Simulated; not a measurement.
A periodic structure is given below.

```
Al Ga As
1.0
     4.01371    0.00000    0.00000
     0.00000    4.01371    0.00000
     0.00000    0.00000    5.66808
Al Ga As
1 1 2
Direct
  0.50000 0.50000 0.50000
  0.00000 0.00000 0.00000
  0.00000 0.50000 0.74936
  0.50000 0.00000 0.25064
```

Summarise the structure in words.

Its composition is AlGaAs$_{2}$. The atoms follow space group P-4m2 (No. 115); the Bravais lattice is primitive tetragonal. Content of the cell: 1 Al, 1 Ga, 2 As (Z = 1). Al is surrounded by four As in a tetrahedral arrangement at 2.45 Å. Ga is linked to four As in a tetrahedral arrangement at 2.46 Å. Each As atom has two Al and two Ga in a tetrahedral arrangement (2.45 Å to Al, 2.46 Å to Ga) around it. The bonds build a three-dimensional framework.

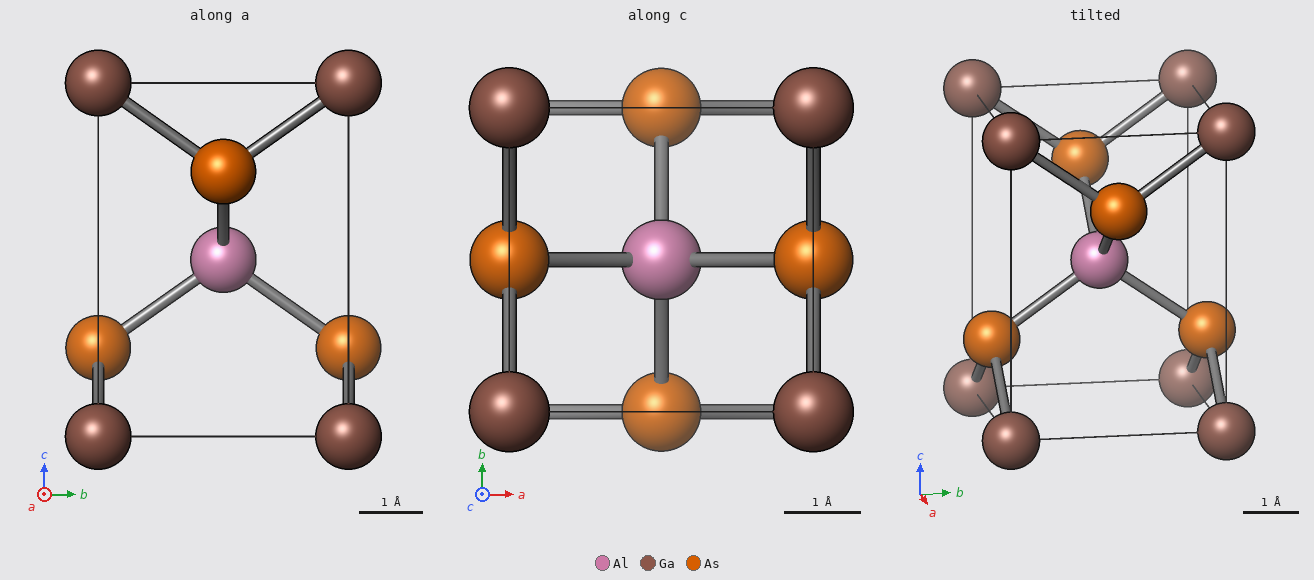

This ball-and-stick model is shown along the a axis, along the c axis and slightly off an axis. The conventional unit cell is outlined; an atom on or near a face, edge or corner is repeated at each equivalent position.

Its origin is a structure listed in the Materials Project, with elements exchanged, so it need not be a known form of the compound. The geometry is the end of a relaxation with DFT r2SCAN, scalar-relativistic, plane waves, PAW.

Cost: the r2SCAN cell relaxation behind this (4 atoms in its input) needed 96 s of wall time on one thread of Intel Xeon Platinum 8488C (Sapphire Rapids), with a peak memory of 0.62 GiB. Command: `dft run input.yaml --threads 1 --pin off --max-ram 2560MiB --backend cpu --events-out ev --progress --plain --runs-dir out`. The host was shared, so the time is rough. The program was a development build.
